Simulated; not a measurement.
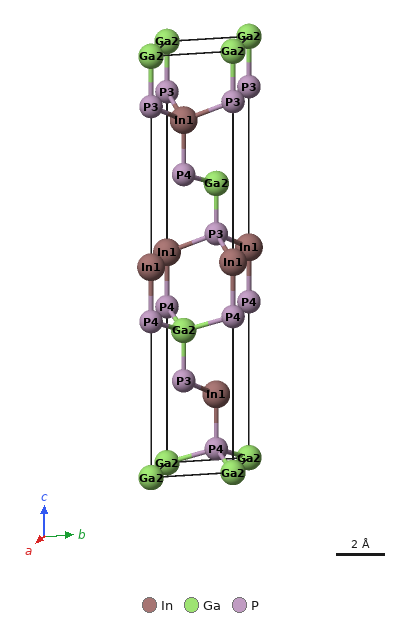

Figure 1. The structure (ball-and-stick view of the cell 3 times as large as that of the calculation, set on its symmetry axes, seen slightly off an axis; atoms are numbered from 1 in the order of the input).

**Mending a single-point calculation on InGaP2**

System: InGaP2 (R3m, 4 atoms in the cell).
Method of the first run: DFT, PBEsol, plane waves, PAW, no spin polarisation.

The structure derives from a Materials Project entry. Some settings of this run were made unusual or wrong on purpose. Text and figures count atoms from 1; the logs count them from 0 in places.

### Input, the first run
```yaml
crystal:
  lattice:
    - [1.8395399488, 1.0620588845, 6.0369191778]
    - [-1.8395399488, 1.0620588845, 6.0369191778]
    - [0.0, -2.1241177694, 6.0369191777]
  atoms:
    - { symbol: In, position: [0.5007126257, 0.5007126257, 0.5007126257] }
    - { symbol: Ga, position: [6.39492e-05, 6.39492e-05, 6.39492e-05] }
    - { symbol: P, position: [0.11936314, 0.11936314, 0.11936314] }
    - { symbol: P, position: [0.629859285, 0.629859285, 0.629859285] }
basis:
  ecutwfc: 420
kpoints:
  mp_grid: { grid: [1, 1, 1] }
hamiltonian:
  xc: pbesol
scf:
  occupations: { method: gaussian, width: 0.05 }
  max_iter: 60
output:
  forces: true
  eigenvalues: true
  stress: true
```

Command:
```bash
dft run input.yaml --threads 2 --pin off --max-ram 5120MiB --backend cpu --events-out ev --progress --plain --runs-dir out
```

Hardware: 2 threads of Intel Xeon @ 2.50GHz (Skylake/Cascade Lake), 189 GiB of memory available, shared host.

### Output, shortened to warnings, some set-up lines, iterations and results (the first run)
```
Basis set: ecut = 420 eV, 1407 PW (Γ), FFT grids on a1−a3, a2−a3, a3, exchange–correlation on 50×50×90 points (8 copies of the dense FFT grid, shifted against one another)
Symmetry: 6 space group operations
k-points: 1
Initial density: superposition of atomic densities (neutral atoms: chi_scale 0, normalization atom), corrected by the library's trained network
[...]
SCF iter   1: F=—  HF=-10727.311287 eV  |F-HF|=—  |Δ(HF+E_count)|=         —  Δρ=6.00e-2  dr2=3.74e0  ethr=1.77e-3  ⟨swp⟩=7.0  Hψ=123  notcnv=0
SCF iter   2: F=—  HF=-10726.374217 eV  |F-HF|=—  |Δ(HF+E_count)|=   9.37e-1  Δρ=2.99e-2  dr2=7.44e-1  ethr=1.77e-3  ⟨swp⟩=3.0  Hψ=45  notcnv=0
SCF iter   3: F=—  HF=-10726.187391 eV  |F-HF|=—  |Δ(HF+E_count)|=   1.87e-1  Δρ=9.07e-3  dr2=9.32e-2  ethr=1.77e-3  ⟨swp⟩=3.0  Hψ=35  notcnv=0
SCF iter   4: F=—  HF=-10726.185127 eV  |F-HF|=—  |Δ(HF+E_count)|=   2.26e-3  Δρ=3.54e-3  dr2=1.53e-2  ethr=2.59e-4  ⟨swp⟩=3.0  Hψ=33  notcnv=0
SCF iter   5: F=—  HF=-10726.188440 eV  |F-HF|=—  |Δ(HF+E_count)|=   3.31e-3  Δρ=1.29e-3  dr2=1.51e-3  ethr=4.25e-5  ⟨swp⟩=2.0  Hψ=41  notcnv=0
SCF iter   6: F=—  HF=-10726.189076 eV  |F-HF|=—  |Δ(HF+E_count)|=   6.37e-4  Δρ=6.50e-4  dr2=2.34e-4  ethr=4.18e-6  ⟨swp⟩=2.0  Hψ=37  notcnv=0
SCF iter   7: F=—  HF=-10726.189265 eV  |F-HF|=—  |Δ(HF+E_count)|=   1.89e-4  Δρ=1.74e-4  dr2=2.17e-5  ethr=6.50e-7  ⟨swp⟩=2.0  Hψ=37  notcnv=0
SCF iter   8: F=—  HF=-10726.189289 eV  |F-HF|=—  |Δ(HF+E_count)|=   2.41e-5  Δρ=4.22e-5  dr2=1.26e-6  ethr=6.03e-8  ⟨swp⟩=2.0  Hψ=30  notcnv=0
SCF iter   9: F=-10726.189292 eV  HF=-10726.189292 eV  |F-HF|=1.90e-8  |Δ(HF+E_count)|=   2.51e-6  Δρ=8.99e-6  dr2=7.80e-8  ethr=2.78e-10  ⟨swp⟩=6.0  Hψ=126  notcnv=0
SCF 1 converged in 9 iterations: F = -10726.189292 eV  dr2 = 7.80e-8
SCF converged after 9 iterations
Free energy (F): -10726.189292 eV
Harris-Foulkes:  -10726.189292 eV  (|F-HF|=1.90e-8)
Internal energy: -10726.189292 eV  (E = F + TS)
E sigma→0 (E₀):  -10726.189292 eV
Fermi energy:    12.382341 eV
--- Per-component energies (eV) ---
  E_band       = 21.748030
  E_kinetic    = 553.110137
  E_local      = -3324.663763  (includes V_loc(G=0)·N_el)
  E_nonlocal   = 879.857040
  E_hartree    = 1478.438919
  E_xc         = -414.179182
  E_vxc        = -292.784850  (∫ρ·V_xc dr)
  E_paw        = -7155.884668  (= ΣΔE_a)
  E_vpaw       = -750.645447  (= ΣTr[D̂ρ^β])
  E_aug_tail   = -0.000094  (compensation charges beyond the density's cutoff)
  E_ewald      = -2744.058754
  E_core_change = 1.191072  (= ΣΔE_core)
  E_smearing   = -0.000000  (= −TS)
  E_closure    = 0.000000  (closes the sum)
  Σ components = -10726.189292   (vs F -10726.189292, Δ=0.00e0)
--- Forces (eV/Å), atoms counted from 1 ---
  atom   1  In     0.00000000    -0.00000000     3.02753382
  atom   2  Ga     0.00000000    -0.00000000     1.42508134
  atom   3  P     -0.00000000     0.00000000    -4.28711337
  atom   4  P     -0.00000000     0.00000000    -0.16562911
  max |Σ_I F_I| component: 1.27e-4 eV/Å
--- Stress (GPa, compression-positive) ---
       88.848186       0.000000       0.000000
        0.000000      88.848186       0.000000
        0.000000       0.000000      54.185653
  P = ⅓ Tr σ = 77.2940 GPa (772.940 kbar)
```

### What should be changed in this input?

A setting was made wrong on purpose: one k-point for a small cell (`kpoints.mp_grid.grid`). One point cannot sample the zone of a small cell. The program still converged; that alone doesn't make its numbers results for the intended system.

A run of the same system that converges differs from this input as follows (lines with − go, lines with + come):
```diff
-  mp_grid: { grid: [1, 1, 1] }
+  mp_grid: { grid: [12, 12, 12] }
-  max_iter: 60
```

### Output, shortened to warnings, some set-up lines, iterations and results (the second run)
```
Basis set: ecut = 420 eV, 1407 PW (Γ), FFT grids on a1−a3, a2−a3, a3, exchange–correlation on 50×50×90 points (8 copies of the dense FFT grid, shifted against one another)
Symmetry: 6 space group operations
k-points: 189 of 1728 (time reversal used)
Initial density: superposition of atomic densities (neutral atoms: chi_scale 0, normalization atom), corrected by the library's trained network
[...]
SCF iter   1: F=—  HF=-10748.159047 eV  |F-HF|=—  |Δ(HF+E_count)|=         —  Δρ=5.55e-3  dr2=2.35e-2  ethr=1.77e-3  ⟨swp⟩=7.6  Hψ=22997  notcnv=0
SCF iter   2: F=—  HF=-10748.152169 eV  |F-HF|=—  |Δ(HF+E_count)|=   6.88e-3  Δρ=2.39e-3  dr2=5.15e-3  ethr=6.53e-5  ⟨swp⟩=3.0  Hψ=9908  notcnv=0
SCF iter   3: F=—  HF=-10748.150647 eV  |F-HF|=—  |Δ(HF+E_count)|=   1.52e-3  Δρ=6.07e-4  dr2=2.71e-4  ethr=1.43e-5  ⟨swp⟩=3.0  Hψ=7786  notcnv=0
SCF iter   4: F=—  HF=-10748.150526 eV  |F-HF|=—  |Δ(HF+E_count)|=   1.21e-4  Δρ=2.82e-4  dr2=6.14e-5  ethr=7.51e-7  ⟨swp⟩=2.0  Hψ=7542  notcnv=0
SCF iter   5: F=—  HF=-10748.150533 eV  |F-HF|=—  |Δ(HF+E_count)|=   7.73e-6  Δρ=7.62e-5  dr2=5.21e-6  ethr=1.71e-7  ⟨swp⟩=2.8  Hψ=7705  notcnv=0
SCF iter   6: F=—  HF=-10748.150536 eV  |F-HF|=—  |Δ(HF+E_count)|=   2.64e-6  Δρ=1.60e-5  dr2=2.29e-7  ethr=1.45e-8  ⟨swp⟩=2.1  Hψ=5381  notcnv=0
SCF iter   7: F=-10748.150536 eV  HF=-10748.150536 eV  |F-HF|=1.27e-8  |Δ(HF+E_count)|=   1.60e-7  Δρ=4.50e-6  dr2=2.06e-8  ethr=2.78e-10  ⟨swp⟩=8.0  Hψ=20708  notcnv=0
SCF 1 converged in 7 iterations: F = -10748.150536 eV  dr2 = 2.06e-8
SCF converged after 7 iterations
Free energy (F): -10748.150536 eV
Harris-Foulkes:  -10748.150536 eV  (|F-HF|=1.27e-8)
Internal energy: -10748.150536 eV  (E = F + TS)
E sigma→0 (E₀):  -10748.150536 eV
Fermi energy:    11.144844 eV
--- Per-component energies (eV) ---
  E_band       = -13.117844
  E_kinetic    = 518.734611
  E_local      = -3291.054715  (includes V_loc(G=0)·N_el)
  E_nonlocal   = 864.757459
  E_hartree    = 1456.136899
  E_xc         = -412.951352
  E_vxc        = -290.961187  (∫ρ·V_xc dr)
  E_paw        = -7140.905669  (= ΣΔE_a)
  E_vpaw       = -726.864132  (= ΣTr[D̂ρ^β])
  E_aug_tail   = -0.000088  (compensation charges beyond the density's cutoff)
  E_ewald      = -2744.058754
  E_core_change = 1.191072  (= ΣΔE_core)
  E_smearing   = -0.000000  (= −TS)
  E_closure    = 0.000000  (closes the sum)
  Σ components = -10748.150536   (vs F -10748.150536, Δ=0.00e0)
--- Forces (eV/Å), atoms counted from 1 ---
  atom   1  In     0.00000000    -0.00000000     0.57946382
  atom   2  Ga    -0.00000000     0.00000000    -0.52579582
  atom   3  P     -0.00000000     0.00000000    -0.39752763
  atom   4  P      0.00000000    -0.00000000     0.34387386
  max |Σ_I F_I| component: 1.42e-5 eV/Å
--- Stress (GPa, compression-positive) ---
       32.132677       0.000000       0.000000
        0.000000      32.132677      -0.000000
        0.000000      -0.000000      33.295329
  P = ⅓ Tr σ = 32.5202 GPa (325.202 kbar)
```

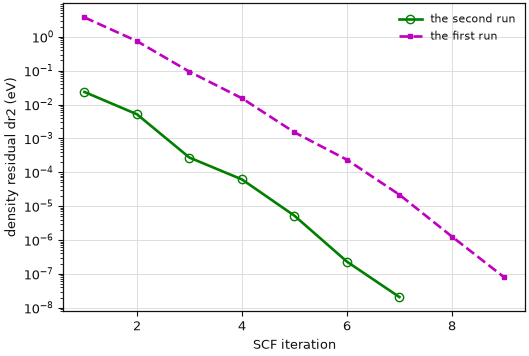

Figure 2. Convergence of the two runs: density residual dr2 against the SCF iteration. The second run takes 7 iterations in all, and the first run takes 9.

### The two runs side by side

```csv
quantity,the first run,the second run
outcome,converged,converged
free energy per atom (eV),−2681.5473,−2687.0376
gap on the mesh (eV),1.30,0.81
pressure (GPa),77.29,32.52
largest force (eV/Å),4.287,0.579
SCF iterations,9,7
irreducible k-points,1,189
plane waves at Γ,1407,1407
wall time (shared host),2.2 s,32 s
```

The free energy of the second run is 5490.3 meV per atom lower, which comes mainly from the change of mesh; a solver setting shouldn't move a converged energy. The gap on the mesh goes from 1.30 to 0.81 eV. The pressure goes from 77.29 to 32.52 GPa. The largest force goes from 4.287 to 0.579 eV/Å. The SCF takes 7 iterations against 9. The irreducible k-points go from 1 to 189. On the same kind of shared host the second run took about 14 times as long.

Notes on the second run: The cell is under a pressure of 33 GPa at this level, so it is not at its volume of zero pressure.
